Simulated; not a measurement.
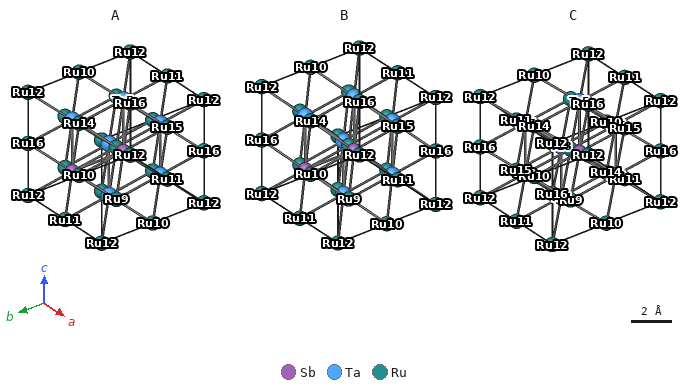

3 geometries from one relaxation of crystalline Ta3SbRu4 (set up in P4/mmm), in shuffled order. A ball-and-stick model of the cell of the calculation, seen from a free direction.

Case: 2 of 8 Ta sites taken by Sb, cell and atoms relaxed.

Level of theory: DFT PBEsol, scalar-relativistic, plane waves, PAW. (plane-wave cutoff 420 eV; k-point mesh 6 × 6 × 6; occupations gaussian; smearing width 0.1 eV; no spin polarisation; cell and atoms relaxed; force threshold 0.015 eV/Å; at most 60 steps)

### Put them in the order of the run, from the start to the converged end.

B, A, C. They are steps 0, 1, 8, at +68.9 meV per atom, +31.8 meV per atom relative to the last. The largest moves relative to the cell, 0.011 Å, are those of Ru atoms. Ta and Sb stay in place. The volume changes by −0.9 %, with a = c 6.326 → 5.984 Å (−5.4 %), b 6.326 → 7.003 Å (+10.7 %). Among the contacts that change: Sb–Sb 3.163 → 3.501 Å, Ta–Ta 3.163 → 3.501 Å, Ta–Ta 3.163 → 2.992 Å, Sb–Ta 3.163 → 2.992 Å. The space group stays P4/mmm (No. 123). Over 5 accepted moves (8 points after the start) the energy falls by 68.9 meV per atom. Largest force component: 0.088 eV/Å at the start, 0.00023 eV/Å at the end. Pressure: −1.74 GPa at the start and 0.01 GPa at the end. The line search rejected the trial step at point 3 of the run, counted from 0. The SCF was repeated twice at an unchanged geometry on a basis and grid sized afresh for the cell, which shifted the energy by 0.7 meV per atom at most. The run took 7.1 min on 2 threads of Arm Neoverse V2, with other jobs on the host, peak memory 1.4 GiB.
